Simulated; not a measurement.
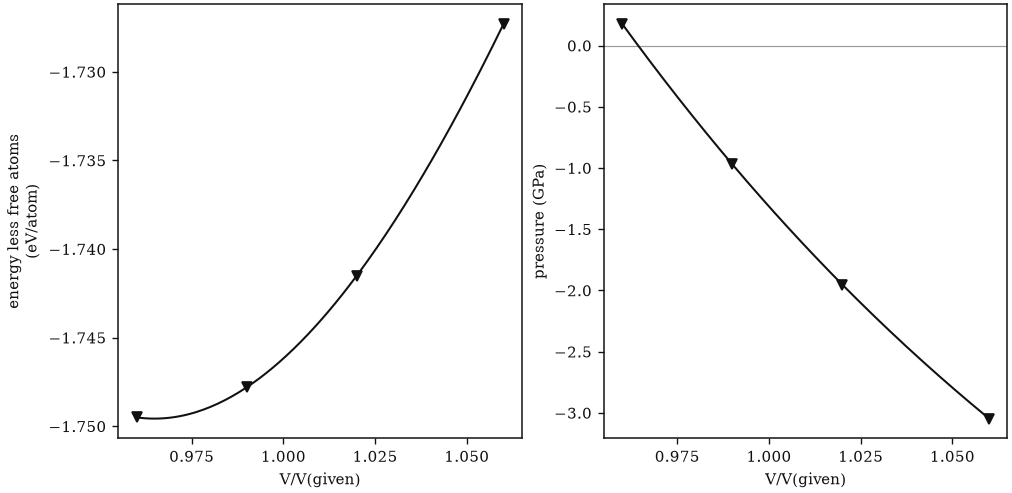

Plotted: energy less free atoms and pressure against V/V(given) for Mg, space group Fm-3m (No. 225).

Cell as given: a = 3.174 Å, b = 3.174 Å, c = 3.174 Å, α = 60.00°, β = 60.00°, γ = 60.00°; 1 atom.

How it was computed, with an electronic-structure code: periodic Kohn-Sham DFT of a crystal at fixed atoms, scaled to the stated factor times the given cell; pressure positive in compression, energy less spherical unpolarised free atoms. Level: LDA.

- method: all-electron LAPW
- relativity: scalar
- k mesh: 16×16×16
- occupations: Fermi–Dirac
- smearing width: 0.03 eV
- basis error target: 1 (meV/atom)
- nucleus: Gaussian

V(given) is 22.61 Å³/atom.

Tabulate the plotted points.

| V/V(given) | energy less free atoms (eV/atom) | pressure (GPa) |
| --- | --- | --- |
| 0.96 | −1.7495 | 0.176 |
| 0.99 | −1.7478 | −0.970 |
| 1.02 | −1.7415 | −1.953 |
| 1.06 | −1.7273 | −3.047 |

Timing: 4 timed runs behind this took 3.2 to 3.3 s of wall time each, on one thread of Arm Neoverse V2. The hosts were shared, so the times are rough. The program was a development build.
